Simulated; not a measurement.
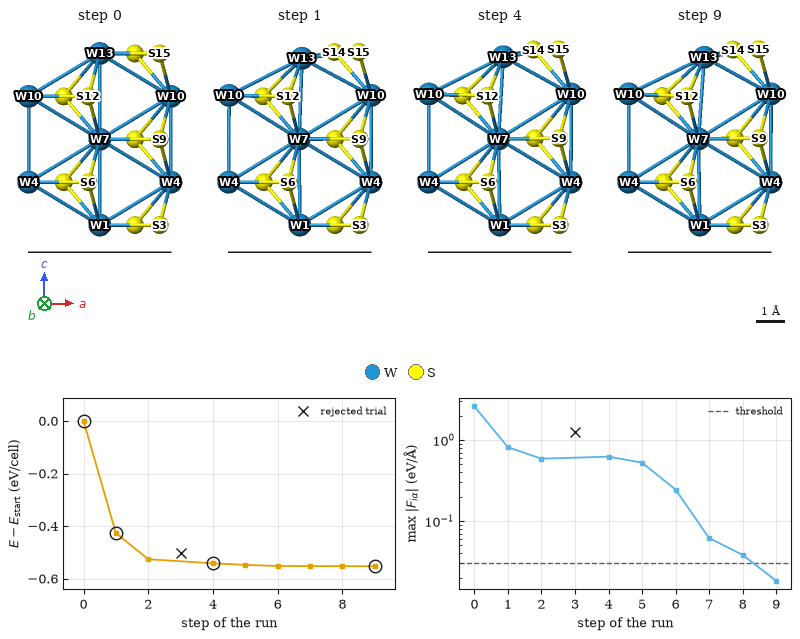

Frames of a constrained relaxation of a slab of composition WS2 (cut from the R3m phase), marked on the history of the run. Style: ball-and-stick. Shown: the cell of the calculation, outlined in the plane, without the vacuum (origin shifted), along the b axis.

Case: clean slab, lower half held. The slab is the (1 1 0) face of WS2. 6 atoms are held fixed.

Method: DFT PBE+D3(BJ), scalar-relativistic, plane waves, PAW. (plane-wave cutoff 420 eV; k-point mesh 5 × 5 × 1; occupations gaussian; smearing width 0.05 eV; no spin polarisation; dipole correction; atoms relaxed in a fixed cell; force threshold 0.03 eV/Å; at most 70 steps)

Describe the path.

Answer. A W atom moves most: 0.22 Å at 51° to the normal (−c side). By element the largest moves are W 0.22 Å, S 0.16 Å. The cell doesn't change. Among the contacts that change: W–W 3.157 → 2.903 Å, W–W 3.157 → 3.015 Å, S–W 2.407 → 2.272 Å, W–W 3.157 → 3.249 Å. Among the angles between lasting bonds that change: W–S–W 81.9° → 75.2°, W–S–W 81.9° → 77.0°, W–S–W 82.0° → 84.1°. Over 8 accepted moves (9 points after the start) the energy falls by 0.552 eV per cell of the calculation. The largest force component left free by the constraints goes from 2.6 to 0.018 eV/Å. The line search rejected the trial step at point 3 of the run, counted from 0. Cost: 2.3 min on 4 threads of Intel(R) Xeon(R) Platinum 8375C CPU @ 2.90GHz (Ice Lake), on a shared host, peak memory 1.9 GiB. From step 0 to 1: a W atom moves most (0.19 Å), energy −0.427 eV per cell of the calculation. From step 1 to 4: an S atom moves most (0.10 Å), energy −0.115 eV per cell of the calculation. From step 4 to 9: a W atom moves most (0.04 Å), energy −11.1 meV per cell of the calculation.

```tsv
step	E − E(0), meV/atom	largest force component, eV/Å	note
0	0.00	2.5973	
1	-28.45	0.8160	
2	-35.06	0.5886	
3	-33.42	1.2475	rejected
4	-36.10	0.6238	
5	-36.50	0.5262	
6	-36.77	0.2445	
7	-36.80	0.0617	
8	-36.82	0.0382	
9	-36.83	0.0183
```
